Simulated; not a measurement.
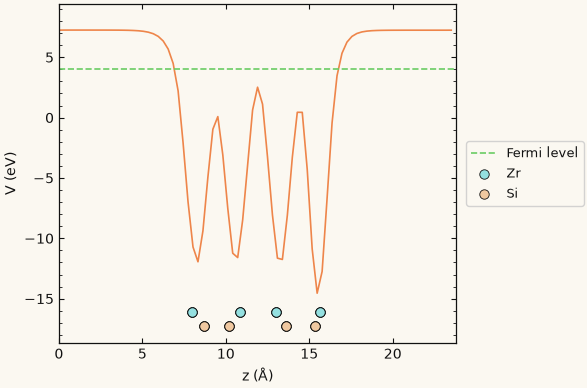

Plane-averaged electrostatic potential energy of an electron across the slab; circles at the bottom mark the heights of the atoms (positions after relaxation). System: a (010) slab cut from ZrSi (Cmcm), ended by Zr planes, 32 atoms in the cell. DFT PBE+D3(BJ), scalar-relativistic, plane waves, PAW, no spin polarisation, 3×3×1 k mesh, 420 eV cutoff.

The work function is 3.20 eV on the top face and 3.21 eV on the bottom face. The two vacuum levels nearly agree, so the slab has next to no dipole along its normal. The outermost atoms are 7.7 Å apart, which leaves 16.1 Å of vacuum in a cell 23.8 Å high.

A run of the PBE+D3(BJ) relaxation behind this (32 atoms in its input) took 2 min (wall time) on 4 threads of Intel Xeon 6975P-C (Granite Rapids), with a peak memory of 3.5 GiB. The host was shared, and the program was a development build.
